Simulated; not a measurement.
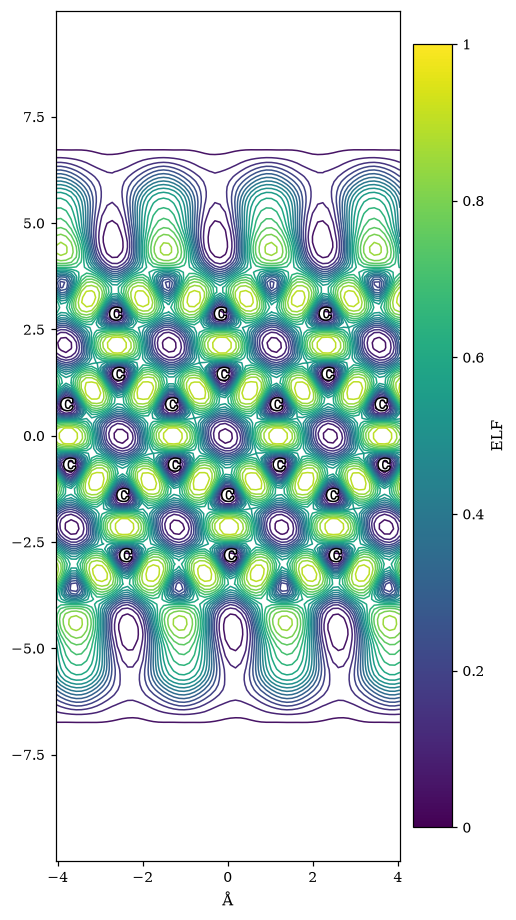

Figure. C (slab). Electron localisation function on the (010) plane of the calculation cell, a cut from vacuum to vacuum.

Computed with DFT PBE+D3(BJ), scalar-relativistic, plane waves, PAW.

Core electrons are frozen (PAW), and the valence fields are smoothed inside the atomic spheres.

### Describe what can be read from this map.

The section cuts through C sites. Atoms just off the plane (C, 0.3 Å away) can leave unmarked features too. C–C (1.41 Å): the ELF peaks at about 0.95 between the atoms: localised, covalent bonding. C–C (1.42 Å): the ELF peaks at about 0.95 between the atoms; a covalent bond.

The PBE+D3(BJ) relaxation behind this (24 atoms in its input) needed 18 min (wall time) on 2 threads of AMD EPYC 9R45 (Zen 5), with a peak memory of 1.6 GiB. The host was shared, so the time is rough. The program was a development build.
